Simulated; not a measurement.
# Geometry relaxation of SrNi2Ge2 (part 1 of 2)

The run: geometry relaxation of SrNi2Ge2 (I4/mmm, 5 atoms in the cell). Method and program: DFT, PBE, plane waves, PAW, no spin polarisation.

The structure derives from a Materials Project entry. Figures and captions count atoms from 1; the log counts them from 0 in places.

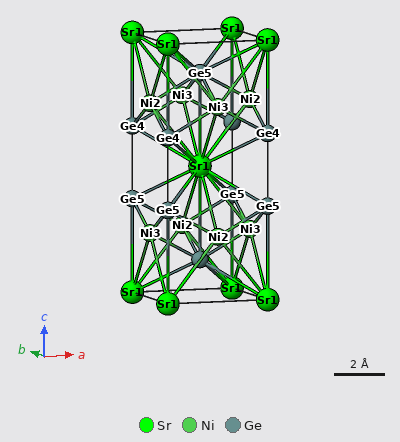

**Figure 1.** The input geometry (ball-and-stick view of the cell 2 times as large as that of the calculation, set on its symmetry axes, seen slightly off an axis; atoms are numbered from 1 in the order of the input).

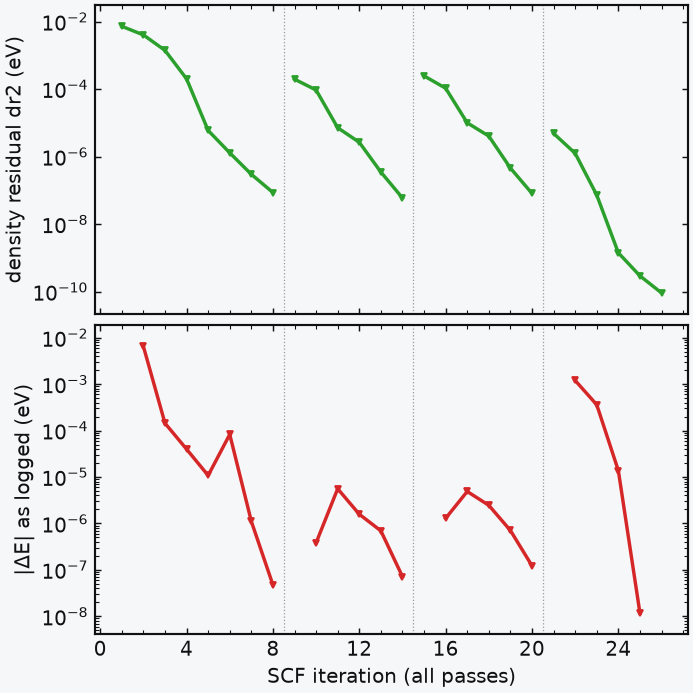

**Figure 2.** Convergence of the self-consistent field: density residual dr2 and size of the energy change against the SCF iteration. The dotted lines part the SCF passes of the relaxation: geometry steps, rejected trials and re-solves on a re-selected basis. The passes take 8, 6, 6 and 6 iterations.

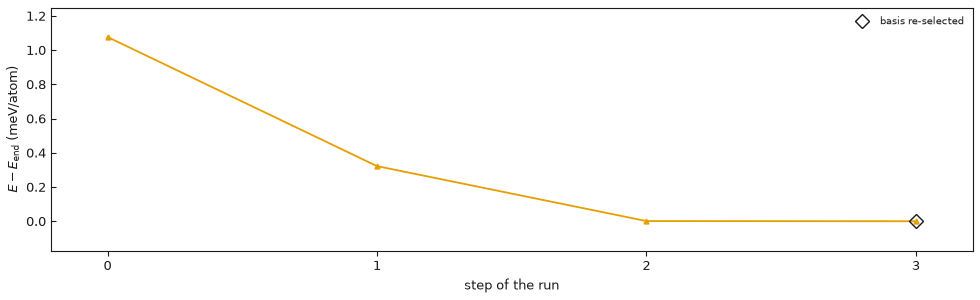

**Figure 3.** Progress of the relaxation, step by step (the first geometry is step 0 here and step 1 in the log).

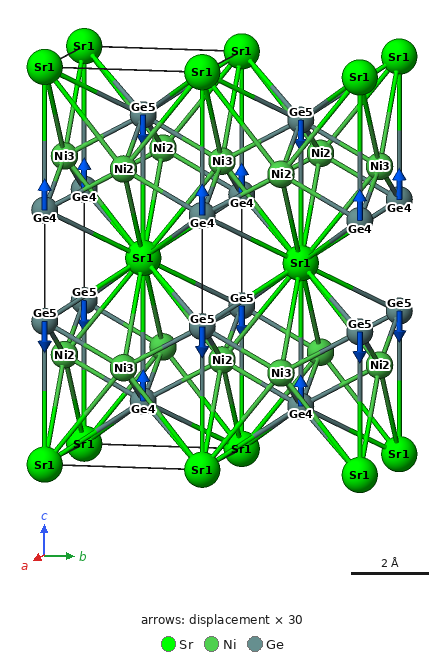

**Figure 4.** The starting structure with the displacements (without the part carried along by the change of the cell) as blue arrows, magnified 30 times (ball-and-stick view of the cell 2 times as large as that of the calculation, set on its symmetry axes, repeated 1 × 2 × 1, seen slightly off an axis). The largest moves relative to the cell, 0.028 Å, are those of Ge4 and Ge5. Sr and Ni stay in place. The drawn cell changes at constant volume: a = b 4.235 → 4.223 Å (−0.3 %), c 10.459 → 10.517 Å (+0.6 %). Among the contacts that change: Ni2–Ge4 2.409 → 2.394 Å, Sr1–Ge4 3.334 → 3.343 Å, Sr1–Ni2 3.365 → 3.372 Å. The space group stays I4/mmm (No. 139). Over 2 geometry steps the energy falls by 1.1 meV per atom. Largest force component: 0.17 eV/Å at the start, 0.0017 eV/Å at the end. Pressure: −2.46 GPa at the start and −1.82 GPa at the end. A last SCF at the same geometry on a re-selected plane-wave basis shifts the energy by next to nothing (0.0 meV per atom). (Atoms are counted from 1 in the order of the input.)

These pictures come from the run below.

### The input
```yaml
crystal:
  lattice:
    - [-2.1173851882, 2.1173851882, 5.2295489444]
    - [2.1173851882, -2.1173851882, 5.2295489444]
    - [2.1173851882, 2.1173851882, -5.2295489444]
  atoms:
    - { symbol: Sr, position: [0.0, 0.0, 0.0] }
    - { symbol: Ni, position: [0.25, 0.75, 0.5] }
    - { symbol: Ni, position: [0.75, 0.25, 0.5] }
    - { symbol: Ge, position: [0.6401178308, 0.6401178308, 0.0] }
    - { symbol: Ge, position: [0.3598821692, 0.3598821692, 0.0] }
basis:
  ecutwfc: 420
kpoints:
  mp_grid: { grid: [6, 6, 6] }
hamiltonian:
  xc: pbe
scf:
  occupations: { method: fermi_dirac, width: 0.15 }
output:
  forces: true
  stress: true
  eigenvalues: true
  write_density: true
  write_potential: true
  elf: true
  volumetric_format: npy
relax:
  adjacent_minimum: "off"
  f_tol: 0.01
  max_steps: 30
  cell: { stress_tol: 0.1, fix: [volume] }
```

Launched with:
```bash
dft run input.yaml --threads 1 --pin off --max-ram 2560MiB --backend cpu --events-out ev --progress --plain --runs-dir out
```

### What the program printed
```
band count auto-derived: 46 (N_el = 74.0; filled up to band 37; 45 by the electrons, moments and atoms)
Engine: dft, aarch64-unknown-linux-gnu
Pseudopotentials: kind: paw
Pseudopotential: Sr, paw, valence charge 10, recommended cutoff 420 eV (normal), Sr.paw
Pseudopotential: Ni, paw, valence charge 18, recommended cutoff 420 eV (normal), Ni.paw
Pseudopotential: Ge, paw, valence charge 14, recommended cutoff 420 eV (normal), Ge.paw
Functional definition: PBE
  parameter kappa = 0.804
  parameter beta = 0.06672455060314922
  exchange = pbe_x(kappa = kappa, mu = beta*pi^2/3)
  correlation = pbe_c(beta = beta)
Crystal: 5 atoms, lattice volume = 93.783 Å³
Basis set: ecut = 420 eV, 1809 PW (Γ), exchange–correlation on 90×90×90 points (8 copies of the dense FFT grid, shifted against one another)
Bands: 46, of which v1, the nominal top of the filled ones, is band 37 counted from 1 (36 counted from 0)
Symmetry: 16 space group operations
Space group: I4/mmm (ITA 139), of the structure as read, at distance tolerance 4.5e-5 Å
k-points: 30 of 216
Non-local potential: Sr, projectors of the file, l = 0: 3, l = 1: 2, l = 2: 2
Non-local potential: Ni, projectors of the file, l = 0: 3, l = 1: 2, l = 2: 3, l = 3: 1
Non-local potential: Ge, projectors of the file, l = 0: 2, l = 1: 2, l = 2: 3, l = 3: 1
PAW form: soft (Blöchl's): semilocal exchange-correlation on the pseudo side does not see the compensation charge
PAW one-centre angular grid: Sr, 110 points (default); XC on 64 Gauss nodes
PAW one-centre angular grid: Ni, 590 points (default); XC on 64 Gauss nodes
PAW one-centre angular grid: Ge, 590 points (default); XC on 64 Gauss nodes
Initial density: superposition of atomic densities (neutral atoms: chi_scale 0, normalization atom), corrected by the library's trained network
Initial wavefunctions: pseudopotential atomic-orbital guess
Functional: x = pbe(κ = 0.804, μ = 0.2195149727645171), c = pbe(β = 0.06672455060314922)
SCF iter   1: F=—  HF=-23816.278814 eV  |F-HF|=—  |Δ(HF+E_count)|=         —  Δρ=2.13e-3  dr2=7.22e-3  ethr=1.77e-3  ⟨swp⟩=7.1  Hψ=5830  notcnv=0  defer=6
preconditioner: auto → Kerker (q_TF=auto, 2.623 Å⁻¹)  [metal: Δε(μ)=0.009 eV  Ē_g=15.855 eV  σ=0.150 eV  W_gap=0.02  n_scr=32 (ndim 8)  ℏωp=28.7 eV  f_vac=0.000  D(μ)=3.26/eV (n_scr^D=32)]
SCF iter   2: F=—  HF=-23816.285314 eV  |F-HF|=—  |Δ(HF+E_count)|=   6.50e-3  Δρ=2.30e-3  dr2=4.02e-3  ethr=9.76e-6  ⟨swp⟩=2.2  Hψ=2640  notcnv=0  defer=6
SCF iter   3: F=—  HF=-23816.285171 eV  |F-HF|=—  |Δ(HF+E_count)|=   1.44e-4  Δρ=1.26e-3  dr2=1.40e-3  ethr=5.43e-6  ⟨swp⟩=1.0  Hψ=1359  notcnv=0  defer=6
SCF iter   4: F=—  HF=-23816.285131 eV  |F-HF|=—  |Δ(HF+E_count)|=   3.98e-5  Δρ=4.62e-4  dr2=2.01e-4  ethr=1.89e-6  ⟨swp⟩=1.0  Hψ=1359  notcnv=0  defer=6
SCF iter   5: F=—  HF=-23816.285120 eV  |F-HF|=—  |Δ(HF+E_count)|=   1.08e-5  Δρ=5.92e-5  dr2=5.93e-6  ethr=2.72e-7  ⟨swp⟩=1.1  Hψ=1361  notcnv=0  defer=6
SCF iter   6: F=—  HF=-23816.285203 eV  |F-HF|=—  |Δ(HF+E_count)|=   8.27e-5  Δρ=3.46e-5  dr2=1.29e-6  ethr=8.02e-9  ⟨swp⟩=2.0  Hψ=2301  notcnv=0  defer=6
SCF iter   7: F=—  HF=-23816.285202 eV  |F-HF|=—  |Δ(HF+E_count)|=   1.11e-6  Δρ=1.65e-5  dr2=2.98e-7  ethr=1.74e-9  ⟨swp⟩=2.0  Hψ=2117  notcnv=0  defer=6
SCF iter   8: F=-23816.285202 eV  HF=-23816.285202 eV  |F-HF|=6.24e-8  |Δ(HF+E_count)|=   4.75e-8  Δρ=7.22e-6  dr2=8.61e-8  ethr=1.35e-10  ⟨swp⟩=12.2  Hψ=9942  notcnv=0
SCF 1 converged in 8 iterations: F = -23816.285202 eV  dr2 = 8.61e-8
  greatest PAW one-centre occupation: 1.001 electrons in one spin orbital (limit 2), on the Ni atom at site 2 (counted from 0), in its partial waves of l = 1
relax step   1: F+E_penalty+E_count = -23816.28520171 eV  Δ(F+E_penalty+E_count) = +0.000e0 eV  max|allowed force component| = 1.682e-1 eV/Å  Δτ_max = 0.0000 Å  P = -2.460 GPa  Ω = 93.783 Å³  fix = [volume]  reactions: volume -2.460 GPa  (8 SCF iters, dr2 threshold 1.00e-7 eV, accepted)
Basis set: ecut = 420 eV, 1805 PW (Γ), exchange–correlation on 90×90×90 points (8 copies of the dense FFT grid, shifted against one another)
Initial density: handed on by an earlier stage of this run
Initial wavefunctions: those handed on with the density
iter 1 solved again at ethr=2.96e-7 eV; its pass at ethr=3.10e-3 eV (dr2=2.19e-4 eV) is discarded
SCF iter   1: F=—  HF=-23816.288984 eV  |F-HF|=—  |Δ(HF+E_count)|=         —  Δρ=7.62e-4  dr2=1.96e-4  ethr=2.96e-7  ⟨swp⟩=3.0  Hψ=6379  notcnv=0
preconditioner: auto → Kerker (q_TF=auto, 2.623 Å⁻¹)  [metal: Δε(μ)=0.004 eV  Ē_g=15.860 eV  σ=0.150 eV  W_gap=0.01  n_scr=32 (ndim 8)  ℏωp=28.7 eV  f_vac=0.000  D(μ)=3.21/eV (n_scr^D=32)]
SCF iter   2: F=—  HF=-23816.288984 eV  |F-HF|=—  |Δ(HF+E_count)|=   3.83e-7  Δρ=4.32e-4  dr2=9.36e-5  ethr=2.65e-7  ⟨swp⟩=1.0  Hψ=1380  notcnv=0
SCF iter   3: F=—  HF=-23816.288978 eV  |F-HF|=—  |Δ(HF+E_count)|=   5.59e-6  Δρ=5.92e-5  dr2=7.14e-6  ethr=1.26e-7  ⟨swp⟩=1.2  Hψ=1385  notcnv=0
SCF iter   4: F=—  HF=-23816.288977 eV  |F-HF|=—  |Δ(HF+E_count)|=   1.58e-6  Δρ=3.41e-5  dr2=2.65e-6  ethr=9.64e-9  ⟨swp⟩=2.0  Hψ=2063  notcnv=0
iter 5 did not close the SCF: its close was put off for the readings that it lacked (scf_convergence_deferred on its scf_iter line)
SCF iter   5: F=-23816.288976 eV  HF=-23816.288976 eV  |F-HF|=2.57e-7  |Δ(HF+E_count)|=   6.94e-7  Δρ=1.28e-5  dr2=3.48e-7  ethr=3.59e-9  ⟨swp⟩=2.0  Hψ=2011  notcnv=0
SCF iter   6: F=-23816.288976 eV  HF=-23816.288976 eV  |F-HF|=4.21e-8  |Δ(HF+E_count)|=   7.18e-8  Δρ=8.21e-6  dr2=5.94e-8  ethr=4.70e-10  ⟨swp⟩=7.3  Hψ=10563  notcnv=0
SCF 2 converged in 6 iterations: F = -23816.288976 eV  dr2 = 5.94e-8
relax step   2: F+E_penalty+E_count = -23816.28897575 eV  Δ(F+E_penalty+E_count) = -3.774e-3 eV  max|allowed force component| = 8.891e-2 eV/Å  Δτ_max = 0.0130 Å  P = -2.179 GPa  Ω = 93.783 Å³  energy of the carried Pulay correction = -1.157e-17 eV  fix = [volume]  reactions: volume -2.179 GPa  (6 SCF iters, dr2 threshold 5.00e-7 eV, accepted)
iter 1 solved again at ethr=3.80e-7 eV; its pass at ethr=3.10e-3 eV (dr2=2.81e-4 eV) is discarded
SCF iter   1: F=—  HF=-23816.290589 eV  |F-HF|=—  |Δ(HF+E_count)|=         —  Δρ=8.90e-4  dr2=2.45e-4  ethr=3.80e-7  ⟨swp⟩=3.0  Hψ=6378  notcnv=0
preconditioner: auto → Kerker (q_TF=auto, 2.623 Å⁻¹)  [metal: Δε(μ)=0.022 eV  Ē_g=15.867 eV  σ=0.150 eV  W_gap=0.04  n_scr=32 (ndim 8)  ℏωp=28.7 eV  f_vac=0.000  D(μ)=3.18/eV (n_scr^D=32)]
SCF iter   2: F=—  HF=-23816.290590 eV  |F-HF|=—  |Δ(HF+E_count)|=   1.29e-6  Δρ=4.96e-4  dr2=1.06e-4  ethr=3.31e-7  ⟨swp⟩=1.0  Hψ=1380  notcnv=0
SCF iter   3: F=—  HF=-23816.290585 eV  |F-HF|=—  |Δ(HF+E_count)|=   4.88e-6  Δρ=8.51e-5  dr2=1.00e-5  ethr=1.43e-7  ⟨swp⟩=1.2  Hψ=1387  notcnv=0
SCF iter   4: F=—  HF=-23816.290583 eV  |F-HF|=—  |Δ(HF+E_count)|=   2.46e-6  Δρ=4.25e-5  dr2=4.04e-6  ethr=1.36e-8  ⟨swp⟩=2.0  Hψ=2311  notcnv=0
iter 5 did not close the SCF: its close was put off for the readings that it lacked (scf_convergence_deferred on its scf_iter line)
SCF iter   5: F=-23816.290582 eV  HF=-23816.290582 eV  |F-HF|=4.88e-7  |Δ(HF+E_count)|=   7.07e-7  Δρ=1.69e-5  dr2=4.57e-7  ethr=5.45e-9  ⟨swp⟩=2.0  Hψ=1957  notcnv=0
SCF iter   6: F=-23816.290582 eV  HF=-23816.290582 eV  |F-HF|=6.11e-8  |Δ(HF+E_count)|=   1.23e-7  Δρ=9.75e-6  dr2=8.09e-8  ethr=6.18e-10  ⟨swp⟩=7.3  Hψ=10621  notcnv=0
SCF 3 converged in 6 iterations: F = -23816.290582 eV  dr2 = 8.09e-8
relax step   3: F+E_penalty+E_count = -23816.29058198 eV  Δ(F+E_penalty+E_count) = -1.606e-3 eV  max|allowed force component| = 1.648e-3 eV/Å  Δτ_max = 0.0149 Å  P = -1.822 GPa  Ω = 93.783 Å³  energy of the carried Pulay correction = -1.157e-17 eV  fix = [volume]  reactions: volume -1.822 GPa  (6 SCF iters, dr2 threshold 4.94e-7 eV, accepted)
Initial wavefunctions: pseudopotential atomic-orbital guess (no wavefunctions were taken with the density)
iter 1 solved again at ethr=1.42e-5 eV; its pass at ethr=3.10e-3 eV (dr2=1.05e-2 eV) is discarded
```

Run time: the PBE fixed-volume relaxation behind this (5 atoms in its input) took 41 s (wall time) on one thread of Arm Neoverse V1, with a peak memory of 0.47 GiB. The host was shared, so the time is rough. The program was a development build.
